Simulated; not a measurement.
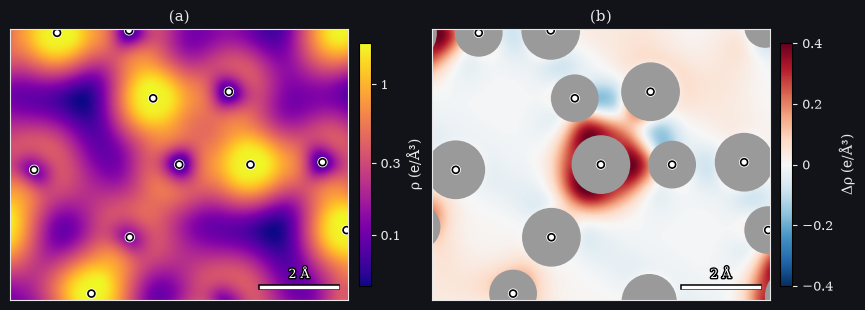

A point defect in SiC, in a 48-site supercell (relaxed): (a) valence pseudo-density and (b) its difference from the perfect crystal, on a plane through the defect site (centre) and two of its neighbours; periodic copies of the defect may show near the edges. Circles mark nuclei; grey discs cover the cores in (b).

Host space group Cmc2_1; k mesh 2×2×2, Gaussian smearing of 0.05 eV; spin-polarised. Periodic copies of the defect are only 6.2 Å apart, so its states may overlap. The defect started at one place with small seeded moments; other sites and spin states weren't tried.

All numbers below come from DFT PBE, scalar-relativistic, plane waves, PAW.

**Which defect is it: interstitial Si, interstitial Li or a silicon vacancy?**

Interstitial Si: the cell holds an extra atom off the host sites. Counted by group (filled d shells left out), the cell holds 4 valence electrons more than the perfect one, and a moment of 0.5 μB.

Time and hardware: 3 timed runs behind this (inputs of 48 to 49 atoms) took 5.1 s to 3.9 min of wall time each, on 4 threads of Arm Neoverse V1. The machines were shared, so the times are rough. The program was a development build.
